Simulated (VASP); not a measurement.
# Energy of NbW along an even scaling of the cell

System: NbW (2 atoms in the cell).
Method: Kohn-Sham DFT of a periodic cell, PBEsol, VASP PAW PBE potentials, recommended, no spin polarisation (VASP 6.6.1).

The 7 runs differ only in the geometry, by an even scaling of the cell at fixed fractional positions. The structure derives from a Materials Project entry.

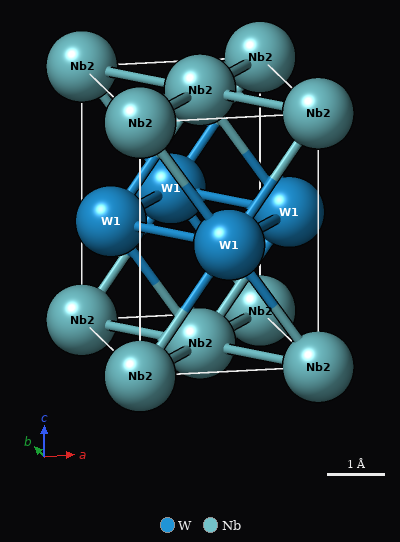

Figure 1. The structure of run 4 (ball-and-stick view of the cell 2 times as large as that of the calculation, set on its symmetry axes, seen slightly off an axis; atoms are numbered from 1 in the order of the input).

**INCAR of run 4**
```
ALGO     = Normal         # electronic algorithm
EDIFF    = 1E-7           # SCF threshold, eV
ENCUT    = 520            # plane-wave cutoff, eV
GGA      = PS             # functional
ISIF     = 2              # what is computed and relaxed
ISMEAR   = -1             # smearing method
LASPH    = True           # aspherical terms in the spheres
LCHARG   = False          # write CHGCAR
LREAL    = False          # projectors in reciprocal space
LWAVE    = False          # write WAVECAR
NBANDS   = 20             # bands
NELM     = 100            # most SCF steps
PREC     = Accurate       # precision mode
SIGMA    = 0.05           # smearing width, eV
```

**KPOINTS of run 4**
```
k-points
0
Gamma
  10 10 6
```

**POSCAR of run 4**
```
NbW
1.0
    1.6174292500     -2.2736268592      0.0000000000
    1.6174292500      2.2736268592      0.0000000000
    0.0000000000      0.0000000000      4.5984946638
W Nb
1 1
Direct
    0.5000000000      0.5000000000      0.5000000000
    0.0000000000      0.0000000000      0.0000000000
```

Command:
```bash
cat potpaw_PBE.64/W_sv/POTCAR potpaw_PBE.64/Nb_sv/POTCAR > POTCAR
mpirun -np 1 vasp_std > vasp.out
```

Run 3 differs from it as follows:
```diff
-    1.6174292500     -2.2736268592      0.0000000000
-    1.6174292500      2.2736268592      0.0000000000
-    0.0000000000      0.0000000000      4.5984946638
+    1.6065736930     -2.2583671588      0.0000000000
+    1.6065736930      2.2583671588      0.0000000000
+    0.0000000000      0.0000000000      4.5676313536
```

**Results, with one run withheld**

```csv
run,volume per atom (Å³),"free energy per atom, from the lowest run given (meV)",pressure (GPa)
1,15.896,13.03,9.02
2,16.234,0.00,3.20
3,16.572,?,?
4,16.911,7.75,−6.74
5,17.249,26.31,−10.98
6,17.587,53.37,−14.80
7,17.925,88.08,−18.23
```

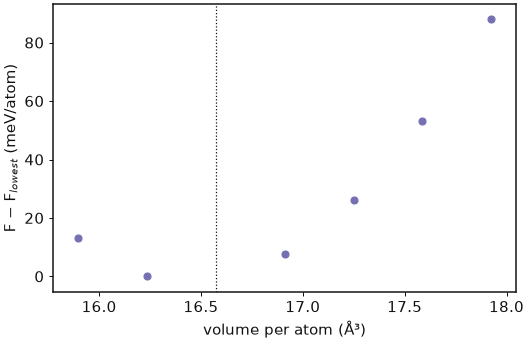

Figure 2. Free energy per atom of the runs given; the dotted line marks run 3.

Fit the runs given and predict run 3.

A cubic polynomial in V^(−2/3) (the Birch–Murnaghan form), fitted to the 6 runs given, misses them by under 0.01 meV per atom. With x = V^(−2/3) − 0.15160 Å⁻², it reads F = 9.0518 − 7366.2 x + 1.209e+06 x² + 4.6995e+05 x³ (meV per atom). At run 3 it gives −1.39 meV per atom, and the run itself gives −1.38. The slope of the fit gives a pressure −dF/dV of −1.91 GPa there, and the run prints −2.03 GPa. The two needn't agree exactly: the fit is approximate, and the printed stress carries an error of its own. The fit has its minimum at 16.444 Å³ per atom, where V d²F/dV² gives 251 GPa. Cell shape and fractional positions are held, so this is the stiffness under even scaling; the relaxed bulk modulus wasn't computed.

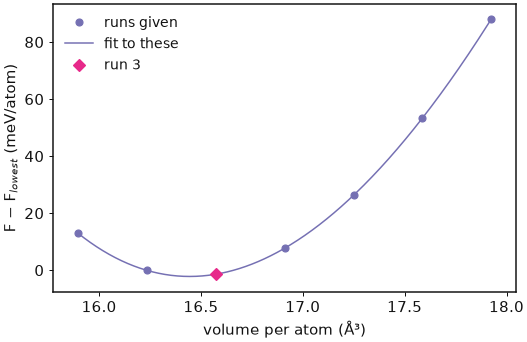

Figure 3. The fit and the withheld run.

**OSZICAR and lines of OUTCAR (run 3)**
```
N       E                     dE             d eps       ncg     rms          rms(c)
DAV:   1     0.299116694920E+03    0.29912E+03   -0.15565E+04  4960   0.148E+03
DAV:   2    -0.122663094654E+02   -0.31138E+03   -0.30440E+03  5412   0.526E+02
DAV:   3    -0.253671360801E+02   -0.13101E+02   -0.12417E+02  7320   0.973E+01
DAV:   4    -0.260217100720E+02   -0.65457E+00   -0.64728E+00  6988   0.177E+01
DAV:   5    -0.260414209274E+02   -0.19711E-01   -0.19694E-01  7300   0.271E+00    0.214E+01
DAV:   6    -0.250739943846E+02    0.96743E+00   -0.20079E+00  5628   0.119E+01    0.758E+00
DAV:   7    -0.249634473028E+02    0.11055E+00   -0.16742E+00  7248   0.854E+00    0.277E+00
DAV:   8    -0.248644295025E+02    0.99018E-01   -0.53165E-01  7084   0.399E+00    0.102E+00
DAV:   9    -0.248644799271E+02   -0.50425E-04   -0.25797E-02  5456   0.150E+00    0.157E-01
DAV:  10    -0.248643221804E+02    0.15775E-03   -0.10665E-03  7020   0.274E-01    0.980E-02
DAV:  11    -0.248642960655E+02    0.26115E-04   -0.38194E-04  6924   0.199E-01    0.409E-02
DAV:  12    -0.248642898036E+02    0.62620E-05   -0.46114E-05  6764   0.702E-02    0.107E-02
DAV:  13    -0.248642892922E+02    0.51141E-06   -0.20203E-06  6840   0.162E-02    0.423E-03
DAV:  14    -0.248642889550E+02    0.33715E-06   -0.17679E-07  3516   0.406E-03    0.192E-03
DAV:  15    -0.248642889911E+02   -0.36083E-07   -0.23860E-08  2952   0.216E-03
   1 F= -.24864289E+02 E0= -.24858010E+02  d E =-.125573E-01
[... from OUTCAR:]
  free energy    TOTEN  =       -24.86428899 eV
  energy without entropy =      -24.85173164  energy(sigma->0) =      -24.85801032
 E-fermi :  11.1018     XC(G=0): -13.2876     alpha+bet :-19.1808
  free  energy   TOTEN  =       -24.8642889911 eV
  energy  without entropy=      -24.8517316439  energy(sigma->0) =      -24.85801032
```

Notes: Spin–orbit coupling is left out, which matters for W.

Wall-clock times with 2 atoms in the input: PBEsol equation of state (6 runs), 38 to 42 s each; PBEsol single point, 40 s. They ran on one MPI rank of Intel Xeon Platinum 8488C (Sapphire Rapids). The times give a sense of scale, and aren't a controlled comparison. The hosts were shared with other jobs, which can slow a run.
